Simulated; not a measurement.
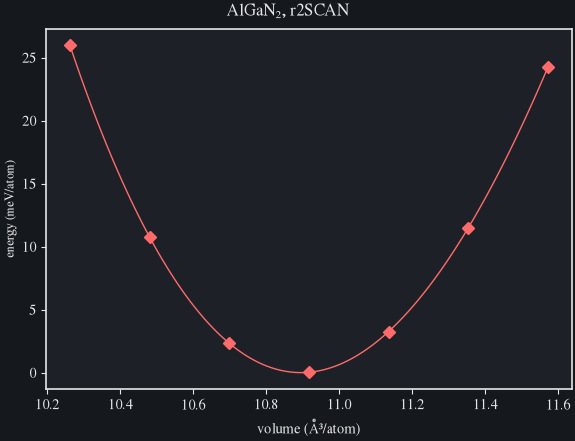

Plotted: energy against volume for AlGaN₂, space group P3m1 (No. 156).

The given structure:
```
CELL_PARAMETERS angstrom
3.14528 0.00000 0.00000
-1.57264 2.72389 0.00000
0.00000 0.00000 5.09689
ATOMIC_POSITIONS crystal
Ga 0.66667 0.33333 0.49717
Al 0.00000 0.00000 0.99926
N 0.00000 0.00000 0.62816
N 0.66667 0.33333 0.11180
```

Calculation: plane-wave DFT, no spin polarisation; energies at scaled volumes of the given cell, shape and fractions fixed, counted from the fit's minimum, third-order Birch-Murnaghan fit. Level: r2SCAN.

- k mesh: 10×10×5
- occupations: Fermi–Dirac
- smearing width: 0.05 eV
- potentials: built-in PAW
- wave cutoff: 500 eV
- density cutoff: 2000 eV

This calculation gives: equilibrium volume 10.89 Å³/atom and bulk modulus 204 GPa.

Now the level changes from r2SCAN to PBEsol. The second calculation uses wave cutoff 420.0 eV. Predict the effect.

The equilibrium volume hardly changes (10.89 and 10.93 Å³/atom) and the bulk modulus falls from 204 to 195 GPa (−4.4 %).

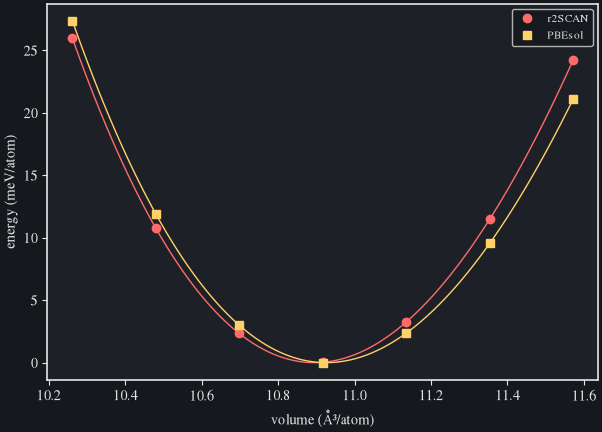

The two results together.

For both, limits of the calculation: the atomic fractions, and in a volume scan the shape, are frozen while scaling, which makes layered, chain and framework solids too stiff.

V0 and the bulk modulus come from third-order Birch–Murnaghan fits.

Wall times with 4 atoms in the input: PBEsol single point (7 runs), 2.4 to 3.5 s each; r2SCAN single point (7 runs), 5 to 6.4 s each; PBEsol equation of state, 20 s; r2SCAN equation of state, 40 s. They ran on one thread of Intel Xeon at 2.3 GHz. Each time covers all that its run computed. The hosts were shared, so the times are rough. The program was a development build.
